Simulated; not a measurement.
A structure file:

```
Sn O
1.0
     3.97338   -0.00002    0.00000
     0.00002    3.97338    0.00000
     0.00000    0.00000   30.63492
Sn O
2 2
Direct
  0.75000 0.25000 0.46311
  0.25000 0.75000 0.53689
  0.25000 0.25000 0.50000
  0.75000 0.75000 0.50000
```

**Work out the structure from the coordinates.**

The solid is SnO. It has 4 atoms to the cell (2 Sn, 2 O). Each Sn is bonded to four O at 2.29 Å. Each O has four Sn in a distorted tetrahedral arrangement at 2.29 Å. The contacts within bonding distance build SnO layers parallel to (001).

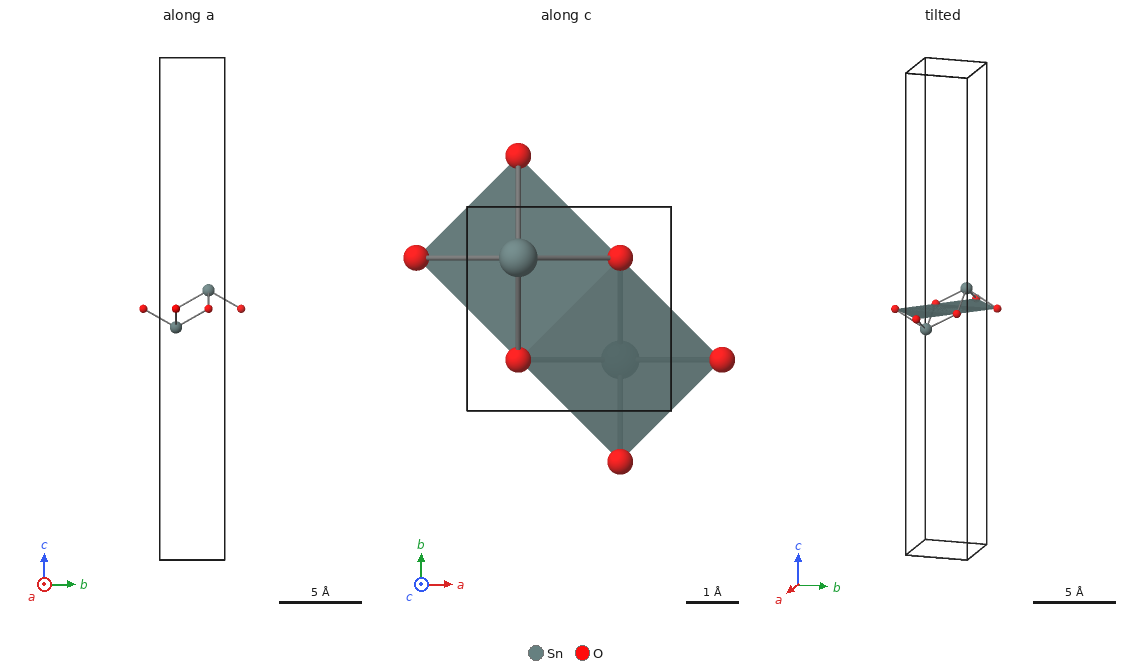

This polyhedral model is shown along the a axis, along the c axis and slightly off an axis. The lines enclose the simulation cell; boundary atoms appear with their images. Some atoms of the next cells are drawn as well.

It goes back to a structure based on an entry of the Materials Project, from which a slab or single sheet was cut. The cell was then strained or its atoms displaced on purpose. The atoms were relaxed in a fixed cell with DFT PBE+D3(BJ), scalar-relativistic, plane waves, PAW.

The PBE+D3(BJ) relaxation behind this (4 atoms in its input) took 46 s of wall time on 2 threads of Arm Neoverse N1, with a peak memory of 0.66 GiB. Command: `dft run input.yaml --threads 2 --pin off --max-ram 5120MiB --backend cpu --events-out ev --progress --plain --runs-dir out`. The host was shared, so the time is rough. The program was a development build.
